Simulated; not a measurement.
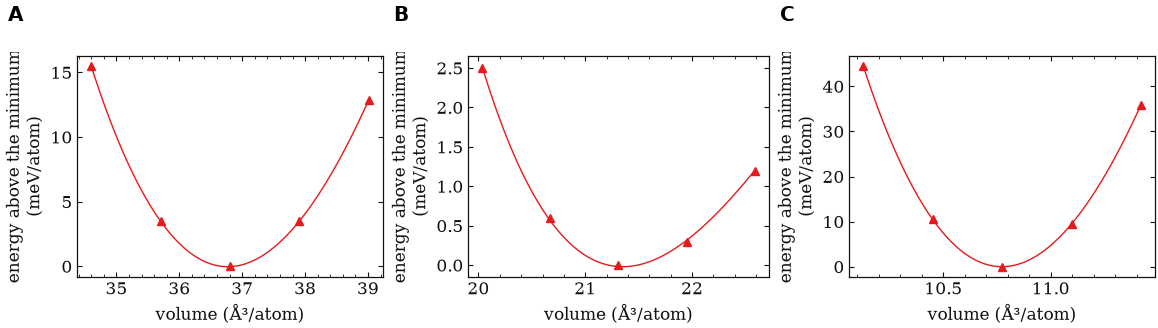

Each panel shows the energy above the minimum against volume for one of these solids: HgTe, F-43m (No. 216); P, Cmce (No. 64); TaN, Fm-3m (No. 225).

Method: third-order Birch-Murnaghan fit to density functional energies at scaled volumes of the given relaxed cell, shape and atoms relaxed at each volume (as far as symmetry leaves them free); energies count from the fitted minimum; plane waves with PAW datasets, Γ-centred k mesh. Level: PBE, no spin polarisation.

### Which panel belongs to which solid?

A is HgTe (energy above the minimum from 0.0 meV/atom to 15.5 meV/atom, V0 36.77 Å³/atom, B0 34.2 GPa); B is P (energy above the minimum from 0.0 meV/atom to 2.5 meV/atom, V0 21.35 Å³/atom, B0 7.4 GPa); C is TaN (energy above the minimum from 0.0 meV/atom to 44.5 meV/atom, V0 10.77 Å³/atom, B0 329 GPa).

For HgTe, limits of the calculation: the gap is small or closes, and spin-orbit coupling could change it.

For P, limits of the calculation: a crossing between the sampled k points may be missed; the gap is small or closes, and spin-orbit coupling could change it; pressure derivative unusual; weakly bound, no dispersion correction.

Run times: 15 of the runs behind this (inputs of 2 to 4 atoms) took 3.7 to 83 s of wall time each (median 15 s), on 1 to 2 threads of various AMD EPYC, Arm Neoverse and Intel Xeon processors. The hosts were shared, so the times are rough. The program was a development build.
